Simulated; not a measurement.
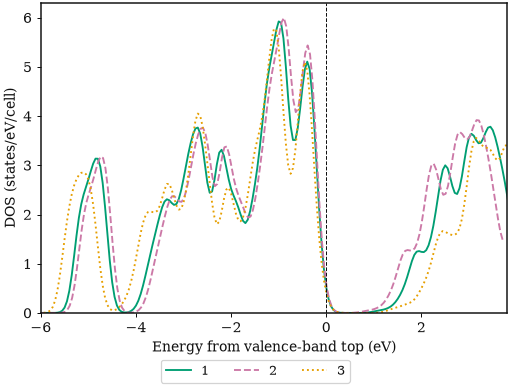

Total densities of states of TlBiS2, space group R-3m (No. 166), 4 atoms in the cell, hydrostatic strain +5.7%, by three methods on the same cell. The curves are built from the levels of the k mesh with Gaussians 0.3 eV wide, which also blur the band edges. Each is counted from its own valence-band top.

Q: Which curve is which? The methods: r2SCAN, PBE, HSE06.

A: 1 is r2SCAN; 2 is PBE; 3 is HSE06. r2SCAN gives a gap of 1.05 eV, PBE gives a gap of 0.81 eV and HSE06 gives a gap of 1.33 eV.

Settings. r2SCAN: DFT, r2SCAN, plane waves, PAW, no spin polarisation, 8×8×8 k mesh, 500 eV cutoff. PBE: DFT, PBE, plane waves, PAW, no spin polarisation, 8×8×8 k mesh, 420 eV cutoff, Fermi-Dirac smearing of 0.02 eV. HSE06: DFT, HSE06, plane waves, PAW, no spin polarisation, 6×6×6 k mesh, 420 eV cutoff.

Spin-orbit coupling is left out, which matters for Bi and Tl.

Wall time of the runs with 4 atoms in the input: PBE single point, 3 s; r2SCAN single point, 7.9 s; HSE06 single point, 3.2 min. They ran on 4 threads of Arm Neoverse V2. This isn't a like-for-like benchmark. The hosts were shared, and the program was a development build.
